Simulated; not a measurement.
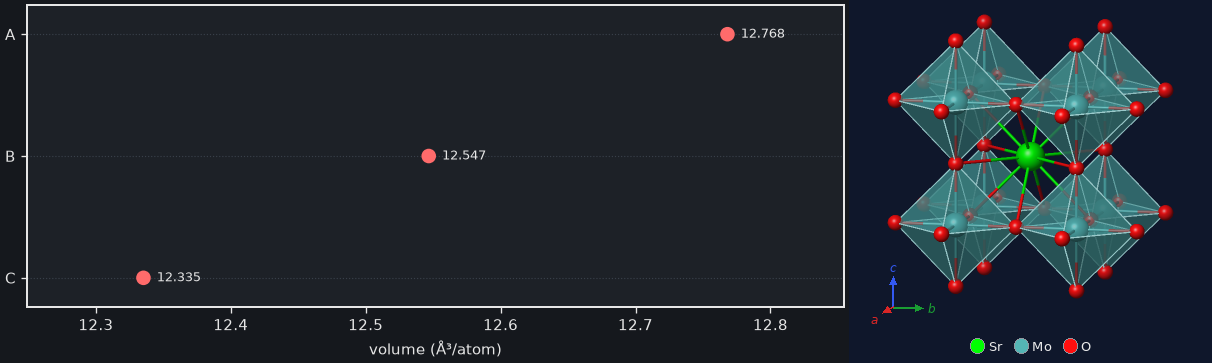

Plotted: volume by functional for SrMoO₃, space group Pm-3m (No. 221). The labels are replaced by letters. In alphabetical order the cases are: PBE; PBE+D3(BJ); PBEsol. The conventional cell is drawn beside the plot.

The cell holds 5 atoms.

Calculation: volume and cell lengths of one structure relaxed by several density functionals; plane waves with PAW datasets, Γ-centred k mesh. All runs: no spin polarisation.

```csv
setting,value
occupations,Gaussian
smearing width,0.1 eV
```

The space group named is that of the starting cell.

Question: Which letter stands for which functional?

Answer: A: PBE (12.8 Å³/atom); B: PBE+D3(BJ) (12.5 Å³/atom); C: PBEsol (12.3 Å³/atom).

Note: no spin polarisation, a magnetic state may lie lower.

Timing: 3 of the runs behind this (inputs of 5 atoms) took 10 to 19 s of wall time each, on 1 to 2 threads of AMD EPYC 9B14 (Zen 4) or Arm Neoverse V2. The hosts were shared with other jobs. The program was a development build.
